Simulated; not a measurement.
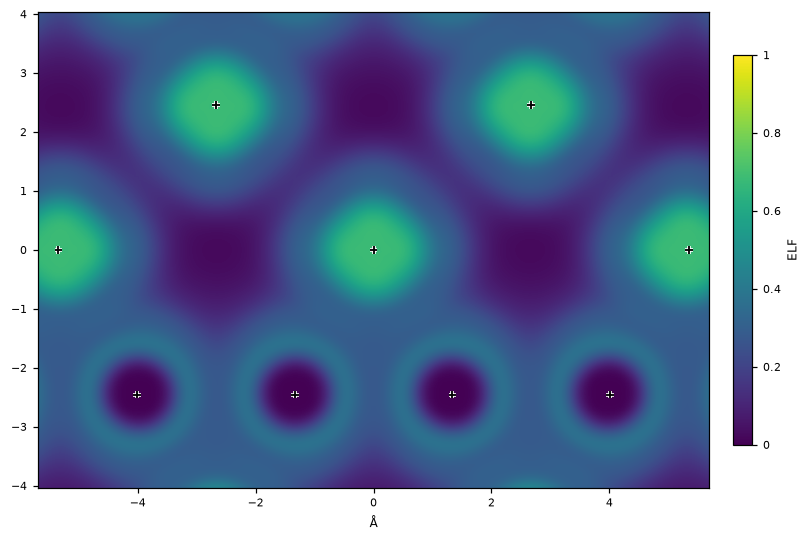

The ELF on a plane through atoms (crosses mark nuclei in the plane).

Theory: DFT, LDA, PAW with the program's default frozen-core files, scalar-relativistic.

Candidates:
A. Li$_{2}$Se, a = 6.12 Å, b = 6.12 Å, c = 6.12 Å, α = 90.00°, β = 90.00°, γ = 90.00°. Space group Fm-3m; computed pressure about −4 GPa in this cell.
B. WS$_{2}$, a = 3.16 Å, b = 3.16 Å, c = 17.94 Å, α = 90.00°, β = 90.00°, γ = 120.00°. Space group R3m; changed on purpose from its base cell (zz strain of -3 %, PAW files); not relaxed (largest force 1.0 eV/Å).
C. PtPb, a = 4.25 Å, b = 4.25 Å, c = 5.35 Å, α = 90.00°, β = 90.00°, γ = 120.00°. Space group P6₃/mmc; changed on purpose from its base cell (zz strain of -2 %, PAW files); computed pressure about 10 GPa in this cell.

### Which candidate gave the map?

Candidate C: PtPb on the (110) plane of the conventional cell, which holds Pt and Pb. Pb–Pb (2.67 Å): the ELF is about 0.30 at the midpoint (no localised pair shows between them). Pt–Pb (2.79 Å): the ELF is about 0.30 at the midpoint (no localised pair shows between them).

Timing: 3 timed runs behind this (inputs of 3 to 4 atoms) needed 4.7 to 22 s of wall time each, on one thread of Arm Neoverse V1 or Arm Neoverse V2. The hosts were shared, so the times are rough. The program was a development build.
